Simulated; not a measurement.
## Geometry relaxation, with input and output: AlGaAs2 (part 1 of 3)

- system: AlGaAs2 (slab, 8 atoms in the cell)
- method: DFT, PBE, plane waves, PAW, no spin polarisation

The structure derives from a Materials Project entry. Some settings of this run were made unusual or wrong on purpose.

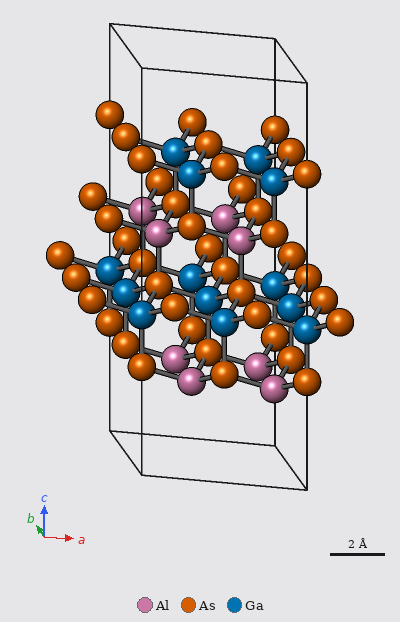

**Figure 1.** The input geometry (ball-and-stick view of the 2 × 2 repeat of the cell, with the vacuum cut short, seen slightly off an axis; bonded neighbours outside the cell are drawn too).

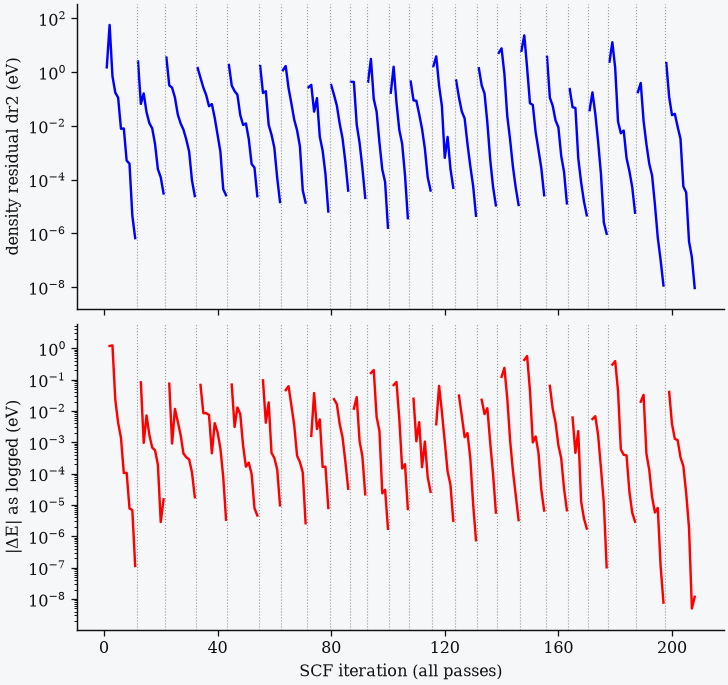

**Figure 2.** Convergence of the self-consistent field: density residual dr2 and size of the energy change against the SCF iteration. The dotted lines part the SCF passes of the relaxation: geometry steps, rejected trials and re-solves on a re-selected basis. The 24 passes take 6 to 11 iterations each, 208 in all.

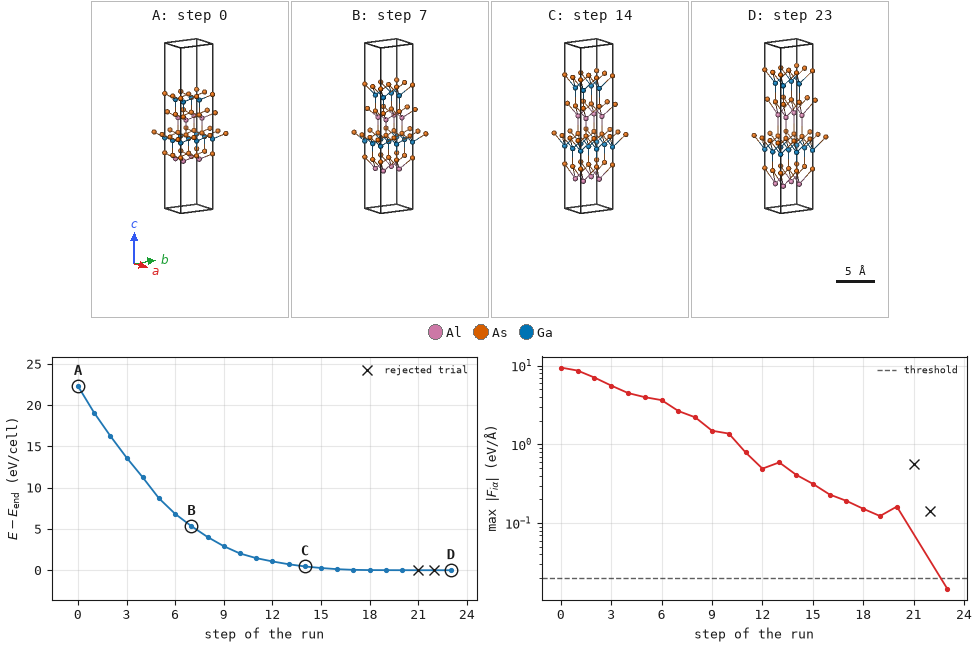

**Figure 3.** Frames of the relaxation (ball-and-stick view of the 2 × 2 repeat of the cell, with the vacuum cut short, with bonded neighbours outside it, seen slightly off an axis) above the curves, on which the letters mark them (the first geometry is step 0 here and step 1 in the log).

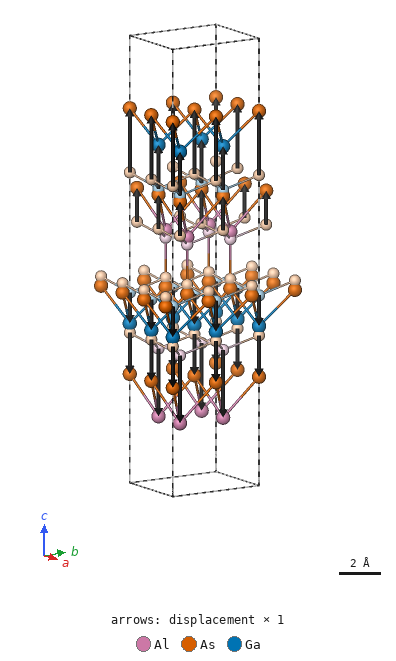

**Figure 4.** Start (faint) and end (solid) with the displacements as black arrows, at true length (ball-and-stick view of the 2 × 2 repeat of the cell, with the vacuum cut short, with bonded neighbours outside it, seen slightly off an axis). Al1 moves most: 3.36 Å. Largest moves by element: Al 3.36 Å, As 3.18 Å, Ga 2.17 Å. The cell stays as it was. Among the contacts that change: As4–Al5 1.986 → 2.824 Å, Al1–As2 1.984 → 2.714 Å, Ga3–As4 1.990 → 2.552 Å, Ga7–As8 1.990 → 2.516 Å. Among the angles that change: Al5–As6–Al5 109.8° → 73.5°, As6–Al5–As6 109.8° → 73.5°, Ga3–As4–Ga3 109.3° → 79.0°. After 23 geometry steps the energy has fallen by 22.330 eV per cell of the calculation. The largest force component goes from 9.5 to 0.015 eV/Å. The line search rejected the trial steps at points 21, 22 (counted from 0) and went back. (Atoms are counted from 1 in the order of the input.)

These pictures come from the run below.

Input file
```yaml
crystal:
  lattice:
    - [3.2457812, 0.0, 0.0]
    - [-1.6228906, 2.81092897, 0.0]
    - [0.0, 0.0, 20.61166431]
  atoms:
    - { symbol: Al, position: [0.6666666667, 0.3333333333, 0.2910973083] }
    - { symbol: As, position: [0.0, 0.0, 0.3226630973] }
    - { symbol: Ga, position: [0.0, 0.0, 0.4192993469] }
    - { symbol: As, position: [0.3333333333, 0.6666666667, 0.4518339675] }
    - { symbol: Al, position: [0.3333333333, 0.6666666667, 0.5481660325] }
    - { symbol: As, position: [0.6666666667, 0.3333333333, 0.5797318215] }
    - { symbol: Ga, position: [0.6666666667, 0.3333333333, 0.6763680711] }
    - { symbol: As, position: [0.0, 0.0, 0.7089026917] }
basis:
  ecutwfc: 420
kpoints:
  mp_grid: { grid: [9, 9, 1] }
hamiltonian:
  xc: pbe
scf:
  occupations: { method: gaussian, width: 0.05 }
  max_iter: 100
output:
  forces: true
  eigenvalues: true
relax:
  adjacent_minimum: "off"
  f_tol: 0.02
  max_steps: 60
efield:
  axis: 3
  dipole_correction: true
  ramp_width: 0.04
```

Run as:
```bash
dft run input.yaml --threads 1 --pin off --max-ram 3072MiB --backend cpu --events-out ev --progress --plain --runs-dir out
```

Log
```
The last accepted step is kept in [file] (removed where the run ends without a failure and the disk answers)
Engine: dft, x86_64-unknown-linux-gnu
Pseudopotentials: kind: paw
Pseudopotential: Al, paw, valence charge 3, recommended cutoff 420 eV (normal), Al.paw
Pseudopotential: As, paw, valence charge 15, recommended cutoff 420 eV (normal), As.paw
Pseudopotential: Ga, paw, valence charge 13, recommended cutoff 420 eV (normal), Ga.paw
Functional definition: PBE
  parameter kappa = 0.804
  parameter beta = 0.06672455060314922
  exchange = pbe_x(kappa = kappa, mu = beta*pi^2/3)
  correlation = pbe_c(beta = beta)
Crystal: 8 atoms, lattice volume = 188.054 Å³
Basis set: ecut = 420 eV, 3765 PW (Γ), exchange–correlation on 48×48×288 points (8 copies of the dense FFT grid, shifted against one another)
Bands: 56, of which v1, the nominal top of the filled ones, is band 46 counted from 1 (45 counted from 0)
Symmetry: 6 space group operations
Space group: P3m1 (ITA 156), of the structure as read, at distance tolerance 5.7e-5 Å
k-points: 12 of 81 (time reversal used)
Non-local potential: Al, projectors of the file, l = 0: 2, l = 1: 2, l = 2: 1
Non-local potential: As, projectors of the file, l = 0: 2, l = 1: 2, l = 2: 3, l = 3: 1
Non-local potential: Ga, projectors of the file, l = 0: 2, l = 1: 2, l = 2: 3, l = 3: 1
PAW form: soft (Blöchl's): semilocal exchange-correlation on the pseudo side does not see the compensation charge
PAW one-centre angular grid: Al, 110 points (default); XC on 64 Gauss nodes
PAW one-centre angular grid: As, 590 points (default); XC on 64 Gauss nodes
PAW one-centre angular grid: Ga, 590 points (default); XC on 64 Gauss nodes
Initial density: superposition of atomic densities (neutral atoms: chi_scale 0, normalization atom), corrected by the library's trained network
Initial wavefunctions: pseudopotential atomic-orbital guess
Functional: x = pbe(κ = 0.804, μ = 0.2195149727645171), c = pbe(β = 0.06672455060314922)
SCF iter   1: F=—  HF=-28040.576183 eV  |F-HF|=—  |Δ(HF+E_count)|=         —  Δρ=6.45e-3  dr2=1.50e0  ethr=1.77e-3  p=-0.079 e·Å  D=-7.63e-2 V/Å  ΔV_dip=1.57 eV  dr2_dipole=1.15e0  V_vac-E_F(+/−)=5.08/3.51 eV  ⟨swp⟩=8.6  Hψ=3121  notcnv=0  defer=23
efield: sawtooth ramp at fractional position 0.9800 (placed from the atoms, in the widest stretch of the axis that holds none; the zero of the levels goes with the place), width 0.0400; the density the first Hamiltonian is built on has a dipole p = -0.079 e·Å; the dipole correction subtracts the counter field D = -7.63e-2 V/Å, which shifts the + side's vacuum level by +1.57 eV against the − side's; the planar-averaged density in the ramp window peaks in size at 8.5e-5 e/Å³
preconditioner: auto → LDOS  [insulator: Δε(μ)=0.149 eV  Ē_g=14.885 eV  σ=0.050 eV  W_gap=0.73  n_scr=56 (ndim 8)  ℏωp=19.5 eV  f_vac=0.425  D(μ)=2.01/eV (n_scr^D=8)  ε∞_Penn≈2.7  β→1.0]
SCF iter   2: F=—  HF=-28041.770901 eV  |F-HF|=—  |Δ(HF+E_count)|=    1.19e0  Δρ=2.80e-2  dr2=5.68e1  ethr=1.64e-3  p=-0.208 e·Å  D=-2.00e-1 V/Å  ΔV_dip=4.13 eV  dr2_dipole=5.80e1  V_vac-E_F(+/−)=6.78/2.65 eV  ⟨swp⟩=3.3  Hψ=979  notcnv=0  defer=46  recentre
SCF iter   3: F=—  HF=-28040.533744 eV  |F-HF|=—  |Δ(HF+E_count)|=    1.24e0  Δρ=4.27e-3  dr2=7.11e-1  ethr=1.64e-3  p=-0.090 e·Å  D=-8.70e-2 V/Å  ΔV_dip=1.79 eV  dr2_dipole=5.48e-1  V_vac-E_F(+/−)=5.29/3.50 eV  ⟨swp⟩=3.1  Hψ=913  notcnv=0  defer=47
SCF iter   4: F=—  HF=-28040.510928 eV  |F-HF|=—  |Δ(HF+E_count)|=   2.28e-2  Δρ=2.19e-3  dr2=1.73e-1  ethr=7.72e-4  p=-0.104 e·Å  D=-9.98e-2 V/Å  ΔV_dip=2.06 eV  dr2_dipole=1.06e-1  V_vac-E_F(+/−)=5.56/3.50 eV  ⟨swp⟩=2.1  Hψ=804  notcnv=0  defer=53
SCF iter   5: F=—  HF=-28040.506742 eV  |F-HF|=—  |Δ(HF+E_count)|=   4.19e-3  Δρ=1.36e-3  dr2=1.12e-1  ethr=1.89e-4  p=-0.108 e·Å  D=-1.04e-1 V/Å  ΔV_dip=2.14 eV  dr2_dipole=9.80e-2  V_vac-E_F(+/−)=5.66/3.52 eV  ⟨swp⟩=2.1  Hψ=700  notcnv=0  defer=55
SCF iter   6: F=—  HF=-28040.505350 eV  |F-HF|=—  |Δ(HF+E_count)|=   1.39e-3  Δρ=5.48e-4  dr2=7.80e-3  ethr=1.22e-4  p=-0.107 e·Å  D=-1.03e-1 V/Å  ΔV_dip=2.12 eV  dr2_dipole=5.38e-3  V_vac-E_F(+/−)=5.66/3.54 eV  ⟨swp⟩=1.2  Hψ=620  notcnv=0  defer=55
SCF iter   7: F=—  HF=-28040.505245 eV  |F-HF|=—  |Δ(HF+E_count)|=   1.05e-4  Δρ=4.22e-4  dr2=8.00e-3  ethr=8.48e-6  p=-0.106 e·Å  D=-1.02e-1 V/Å  ΔV_dip=2.10 eV  dr2_dipole=6.93e-3  V_vac-E_F(+/−)=5.66/3.56 eV  ⟨swp⟩=2.0  Hψ=786  notcnv=0  defer=55
SCF iter   8: F=—  HF=-28040.505138 eV  |F-HF|=—  |Δ(HF+E_count)|=   1.07e-4  Δρ=1.31e-4  dr2=5.09e-4  ethr=8.48e-6  p=-0.106 e·Å  D=-1.02e-1 V/Å  ΔV_dip=2.09 eV  dr2_dipole=3.70e-4  V_vac-E_F(+/−)=5.67/3.58 eV  ⟨swp⟩=1.2  Hψ=637  notcnv=0  defer=55
SCF iter   9: F=—  HF=-28040.505131 eV  |F-HF|=—  |Δ(HF+E_count)|=   7.78e-6  Δρ=9.67e-5  dr2=3.93e-4  ethr=5.54e-7  p=-0.105 e·Å  D=-1.01e-1 V/Å  ΔV_dip=2.09 eV  dr2_dipole=3.03e-4  V_vac-E_F(+/−)=5.67/3.58 eV  ⟨swp⟩=1.9  Hψ=730  notcnv=0  defer=55
iter 10 did not close the SCF: its close was put off until two iterations running show no level that it waits for move by more than its bar (scf_convergence_deferred on its scf_iter line)
SCF iter  10: F=-28040.505115 eV  HF=-28040.505124 eV  |F-HF|=8.59e-6  |Δ(HF+E_count)|=   6.86e-6  Δρ=1.67e-5  dr2=4.58e-6  ethr=1.09e-8  p=-0.105 e·Å  D=-1.01e-1 V/Å  ΔV_dip=2.09 eV  dr2_dipole=4.53e-6  V_vac-E_F(+/−)=5.67/3.58 eV  ⟨swp⟩=15.5  Hψ=4175  notcnv=0
SCF iter  11: F=-28040.505123 eV  HF=-28040.505124 eV  |F-HF|=8.78e-7  |Δ(HF+E_count)|=   1.13e-7  Δρ=1.32e-5  dr2=6.67e-7  ethr=4.98e-9  p=-0.105 e·Å  D=-1.01e-1 V/Å  ΔV_dip=2.09 eV  dr2_dipole=3.28e-8  V_vac-E_F(+/−)=5.67/3.58 eV  ⟨swp⟩=5.8  Hψ=2791  notcnv=0
WARN: efield: at this solve's end the planar-averaged density reaches 5.10e-5 e/Å³ inside the ramp window [0.9315, 0.0685] (bound 1e-5 e/Å³); the window's nearer edge stands 4.59 Å from this solve's nearest atom along the axis. Its work functions, free energy, forces, stress, dipole, levels and responses can be off, and this figure does not tell by how much. A short vacuum, a low `basis.ecutwfc` or `basis.ecutrho_ratio` and negative occupations (`scf.occupations.method`) can put density there. See the manual's quickstart, § The vacuum guard
SCF 1 converged in 11 iterations: F = -28040.505123 eV  dr2 = 6.67e-7
  greatest PAW one-centre occupation: 1.000 electrons in one spin orbital (limit 2), on the As atom at site 3 (counted from 0), in its partial waves of l = 2
relax step   1: F+E_penalty+E_count = -28040.50512303 eV  Δ(F+E_penalty+E_count) = +0.000e0 eV  max|allowed force component| = 9.455e0 eV/Å  Δτ_max = 0.0000 Å  (11 SCF iters, dr2 threshold 1.00e-5 eV, accepted)
Initial density: handed on by an earlier stage of this run
Initial wavefunctions: those handed on with the density
iter 1 solved again at ethr=2.70e-3 eV; its pass at ethr=3.10e-3 eV (dr2=2.48e0 eV) is discarded
SCF iter   1: F=—  HF=-28043.832118 eV  |F-HF|=—  |Δ(HF+E_count)|=         —  Δρ=1.00e-2  dr2=2.48e0  ethr=2.70e-3  p=-0.105 e·Å  D=-1.01e-1 V/Å  ΔV_dip=2.09 eV  dr2_dipole=1.99e0  V_vac-E_F(+/−)=5.78/3.70 eV  ⟨swp⟩=1.0  Hψ=2560  notcnv=0  defer=12
efield: sawtooth ramp at fractional position 0.9800 (handed on by an earlier solve), width 0.0400; the density the first Hamiltonian is built on has a dipole p = -0.105 e·Å; the dipole correction subtracts the counter field D = -1.01e-1 V/Å, which shifts the + side's vacuum level by +2.09 eV against the − side's; the planar-averaged density in the ramp window peaks in size at 8.3e-5 e/Å³
preconditioner: auto → LDOS  [metal: Δε(μ)=0.043 eV  Ē_g=14.579 eV  σ=0.050 eV  W_gap=0.44  n_scr=56 (ndim 8)  ℏωp=19.5 eV  f_vac=0.408  D(μ)=7.71/eV (n_scr^D=82)  β→1.0]
SCF iter   2: F=—  HF=-28043.749944 eV  |F-HF|=—  |Δ(HF+E_count)|=   8.22e-2  Δρ=4.10e-3  dr2=6.56e-2  ethr=2.70e-3  p=-0.113 e·Å  D=-1.08e-1 V/Å  ΔV_dip=2.23 eV  dr2_dipole=3.39e-2  V_vac-E_F(+/−)=5.80/3.57 eV  ⟨swp⟩=2.0  Hψ=736  notcnv=0  defer=12
SCF iter   3: F=—  HF=-28043.750904 eV  |F-HF|=—  |Δ(HF+E_count)|=   9.60e-4  Δρ=2.72e-3  dr2=1.61e-1  ethr=7.13e-5  p=-0.108 e·Å  D=-1.04e-1 V/Å  ΔV_dip=2.15 eV  dr2_dipole=9.91e-2  V_vac-E_F(+/−)=5.73/3.58 eV  ⟨swp⟩=2.9  Hψ=1380  notcnv=0  defer=55
SCF iter   4: F=—  HF=-28043.743673 eV  |F-HF|=—  |Δ(HF+E_count)|=   7.23e-3  Δρ=1.47e-3  dr2=3.23e-2  ethr=7.13e-5  p=-0.112 e·Å  D=-1.07e-1 V/Å  ΔV_dip=2.21 eV  dr2_dipole=1.52e-2  V_vac-E_F(+/−)=5.76/3.55 eV  ⟨swp⟩=2.0  Hψ=1013  notcnv=0  defer=55
SCF iter   5: F=—  HF=-28043.741961 eV  |F-HF|=—  |Δ(HF+E_count)|=   1.71e-3  Δρ=9.27e-4  dr2=1.26e-2  ethr=3.51e-5  p=-0.112 e·Å  D=-1.08e-1 V/Å  ΔV_dip=2.23 eV  dr2_dipole=1.14e-6  V_vac-E_F(+/−)=5.76/3.54 eV  ⟨swp⟩=2.0  Hψ=976  notcnv=0  defer=55
SCF iter   6: F=—  HF=-28043.741281 eV  |F-HF|=—  |Δ(HF+E_count)|=   6.80e-4  Δρ=5.55e-4  dr2=8.04e-3  ethr=1.37e-5  p=-0.113 e·Å  D=-1.08e-1 V/Å  ΔV_dip=2.23 eV  dr2_dipole=1.14e-3  V_vac-E_F(+/−)=5.76/3.53 eV  ⟨swp⟩=2.0  Hψ=826  notcnv=0  defer=55
SCF iter   7: F=—  HF=-28043.740724 eV  |F-HF|=—  |Δ(HF+E_count)|=   5.58e-4  Δρ=3.16e-4  dr2=2.09e-3  ethr=8.74e-6  p=-0.113 e·Å  D=-1.09e-1 V/Å  ΔV_dip=2.25 eV  dr2_dipole=1.27e-4  V_vac-E_F(+/−)=5.77/3.52 eV  ⟨swp⟩=1.8  Hψ=686  notcnv=0  defer=55
SCF iter   8: F=—  HF=-28043.740531 eV  |F-HF|=—  |Δ(HF+E_count)|=   1.92e-4  Δρ=1.59e-4  dr2=2.44e-4  ethr=2.28e-6  p=-0.113 e·Å  D=-1.09e-1 V/Å  ΔV_dip=2.24 eV  dr2_dipole=4.49e-5  V_vac-E_F(+/−)=5.77/3.53 eV  ⟨swp⟩=1.8  Hψ=713  notcnv=0  defer=55
SCF iter   9: F=—  HF=-28043.740528 eV  |F-HF|=—  |Δ(HF+E_count)|=   2.86e-6  Δρ=1.40e-4  dr2=1.22e-4  ethr=2.65e-7  p=-0.112 e·Å  D=-1.08e-1 V/Å  ΔV_dip=2.22 eV  dr2_dipole=1.14e-4  V_vac-E_F(+/−)=5.77/3.55 eV  ⟨swp⟩=2.4  Hψ=984  notcnv=0  defer=55
SCF iter  10: F=-28043.740483 eV  HF=-28043.740513 eV  |F-HF|=2.98e-5  |Δ(HF+E_count)|=   1.52e-5  Δρ=6.23e-5  dr2=3.06e-5  ethr=1.09e-7  p=-0.112 e·Å  D=-1.08e-1 V/Å  ΔV_dip=2.22 eV  dr2_dipole=2.15e-6  V_vac-E_F(+/−)=5.77/3.55 eV  ⟨swp⟩=13.2  Hψ=3488  notcnv=0
WARN: efield: at this solve's end the planar-averaged density reaches 6.21e-5 e/Å³ inside the ramp window [0.9315, 0.0685] (bound 1e-5 e/Å³); the window's nearer edge stands 4.39 Å from this solve's nearest atom along the axis. Its work functions, free energy, forces, stress, dipole, levels and responses can be off, and this figure does not tell by how much. A short vacuum, a low `basis.ecutwfc` or `basis.ecutrho_ratio` and negative occupations (`scf.occupations.method`) can put density there. See the manual's quickstart, § The vacuum guard
SCF 2 converged in 10 iterations: F = -28043.740483 eV  dr2 = 3.06e-5
```

Run time: the run behind this (8 atoms in its input) took 5.4 min on one thread (processor not recorded). The program was a development build.
